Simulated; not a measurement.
BaNb$_{2}$V$_{2}$O$_{11}$

```xyz
48
Lattice="5.6570 0.0000 0.0000 -2.8285 4.8991 0.0000 0.0000 0.0000 28.9125" Properties=species:S:1:pos:R:3 pbc="T T T"
Ba    0.0000    0.0000    0.0000
Ba    2.8285    1.6330    9.6374
Ba    0.0000    3.2661   19.2751
Nb    2.8285    1.6330    5.8464
Nb    0.0000    3.2661   15.4841
Nb    0.0000    0.0000   25.1215
Nb    0.0000    0.0000    3.7910
Nb    2.8285    1.6330   13.4284
Nb    0.0000    3.2661   23.0661
V     0.0000    3.2661    7.7098
V     0.0000    0.0000   17.3475
V     2.8285    1.6330   26.9849
V     0.0000    3.2661    1.9276
V     0.0000    0.0000   11.5650
V     2.8285    1.6330   21.2027
O     1.4142    0.8165    4.8189
O    -1.4143    2.4496   14.4563
O     1.4143    4.0826   24.0937
O     4.2427    0.8165    4.8189
O     1.4143    2.4496   14.4563
O    -1.4142    4.0826   24.0937
O     2.8285    3.2661    4.8189
O     2.8285    0.0000   14.4563
O     0.0000    1.6330   24.0937
O     2.8285    0.0557    7.2012
O     0.0000    1.6887   16.8387
O     2.8285    3.3217   26.4764
O     4.1946    2.4217    7.2012
O     1.3660    4.0548   16.8387
O     1.3661    0.7887   26.4764
O     1.4625    2.4217    7.2012
O    -1.3660    4.0548   16.8387
O     4.2910    0.7887   26.4764
O     0.0000    1.5774    2.4362
O     2.8285    3.2104   12.0739
O     0.0000    4.8435   21.7113
O     1.4625    4.1105    2.4362
O     1.4625    0.8444   12.0739
O    -1.3661    2.4774   21.7113
O    -1.4625    4.1105    2.4362
O     4.1945    0.8444   12.0739
O     1.3661    2.4774   21.7113
O     0.0000    3.2661    9.3899
O     0.0000    0.0000   19.0273
O     2.8285    1.6330   28.6651
O     0.0000    3.2661    0.2475
O     0.0000    0.0000    9.8852
O     2.8285    1.6330   19.5226
```

Space group R-3m; a cell that goes back to a database of computed crystals (as listed there, or changed since), not necessarily the ambient phase; not relaxed (largest force 1.6 eV/Å); computed pressure about −8 GPa in this cell; computed without spin polarisation.

All numbers below come from DFT, r2SCAN, plane-wave PAW, default files, scalar-relativistic.

The density is the valence pseudo-density of a PAW calculation; it isn't the true density close to the nuclei.

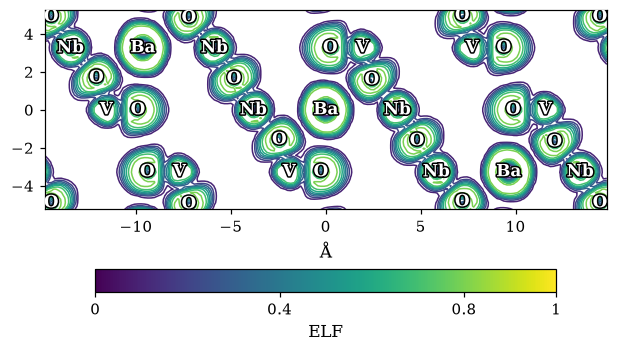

Figure 1. ELF on the (110) plane of the conventional cell.

What do the fields say about this system?

Answer. Atoms in the plane: Ba, Nb, V and O.
V–O (1.68 Å): the ELF peaks at about 0.75 in the valence shell of O, 0.5 Å from its nucleus, and is about 0.35 at the midpoint.
Nb–O (1.93 Å): the ELF peaks at about 0.80 in the valence shell of O, 0.6 Å from its nucleus, and drops to about 0.25 between the two atoms: no shared electron pair shows on this line.
Ba–O (2.90 Å): the ELF is about 0.10 at the midpoint (a largely ionic contact).
V–O (1.76 Å): the ELF peaks at about 0.80 in the valence shell of O, 0.6 Å from its nucleus, and is about 0.25 at the midpoint: no shared electron pair shows on this line.
Nb–O (2.08 Å): the ELF peaks at about 0.85 in the valence shell of O, 0.6 Å from its nucleus, and drops to about 0.20 between the two atoms; no localised pair shows between them.
The features right at Ba, Nb and V lie inside the PAW spheres, where the map follows smoothed inner orbitals and isn't to be read closely.

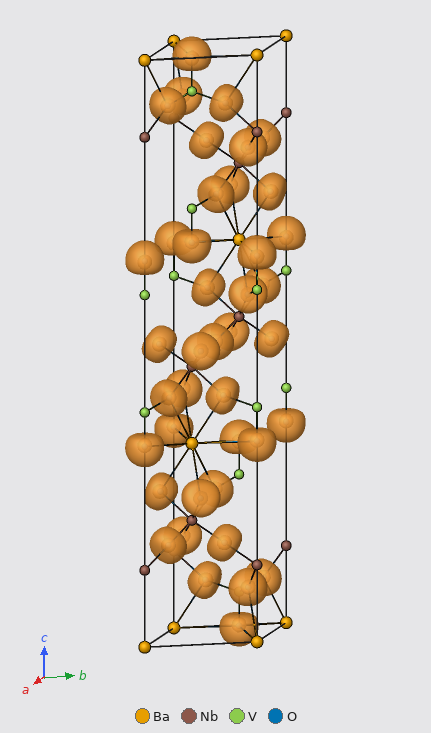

Figure 2. Isosurface of the electron localisation function at 0.7 (orange), seen slightly off an axis. Only the valence region is drawn (cores and ρ < 0.01 e/Å³ removed). Sticks mark near contacts.

Describe the localisation domains.

Answer. The surface consists of 33 regions wrapped around O (the valence shell of each), counted in one cell of 48 atoms. Regions shared between cells count once.

Does the calculation give a band gap?

Answer. It is gapped, with a Kohn–Sham gap of 2.5 eV at the computed k-points, an upper bound to the gap of this method.

The run behind this (16 atoms in its input) took 36 s of wall time on one thread of AMD EPYC 9R45 (Zen 5). Command: `dft run input.yaml --threads 1 --pin off --max-ram 2560MiB --backend cpu --events-out ev --progress --plain --runs-dir out`. The host was shared, so the time is rough. The program was a development build.
